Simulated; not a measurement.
System AlP (space group P6_3mc, No. 186); source of the atomic positions: coordinates from a relaxation with DFT, r2SCAN, plane waves, PAW.

```cif
data_structure
_symmetry_space_group_name_H-M 'P6_3mc'
_symmetry_Int_Tables_number 186
_cell_length_a 3.8666
_cell_length_b 3.8666
_cell_length_c 6.3519
_cell_angle_alpha 90.000
_cell_angle_beta 90.000
_cell_angle_gamma 120.000
_cell_volume 82.24
loop_
_atom_site_label
_atom_site_type_symbol
_atom_site_symmetry_multiplicity
_atom_site_Wyckoff_symbol
_atom_site_fract_x
_atom_site_fract_y
_atom_site_fract_z
_atom_site_occupancy
Al1 Al 2 b 0.33333 0.66667 0.00016 1
P1 P 2 b 0.33333 0.66667 0.37484 1
```

Describe the stacking along c, with columns A (0, 0), B (1/3, 2/3), C (2/3, 1/3) of the hexagonal mesh.

Al(B) – P(B) – Al(C) – P(C) (four layers in 6.35 Å).

P layers alone: BC, the hexagonal close-packed type.

Al: two tetrahedral sites (per hexagonal cell).

Polytype symbol 2H, the symbol of a tetrahedral polytype (number of double layers in the repeat and lattice).

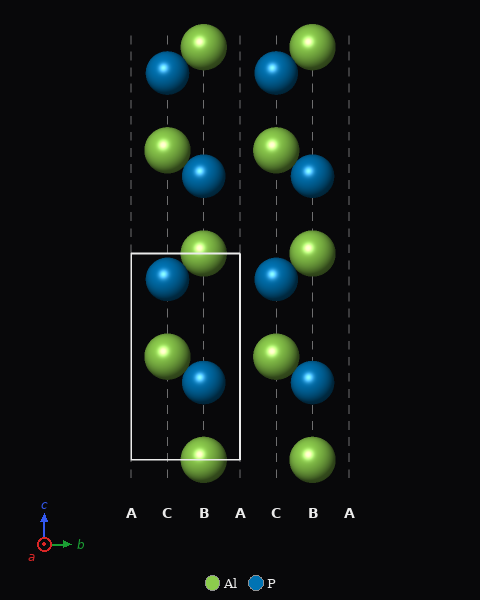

The picture looks along a close-packed row of the hexagonal mesh; c points upwards. The dashed lines mark the three columns A (0, 0), B (1/3, 2/3) and C (2/3, 1/3). The sequence starts with the first layer at or above the cell's origin.

Timing: the r2SCAN relaxation behind this (4 atoms in its input) needed 9.7 s (wall time) on 2 threads of AMD EPYC 9R45 (Zen 5). Launch command: `dft run input.yaml --threads 2 --pin off --max-ram 2211MiB --backend cpu --events-out ev --progress --plain --runs-dir out`. The host was shared with other jobs. The program was a development build.
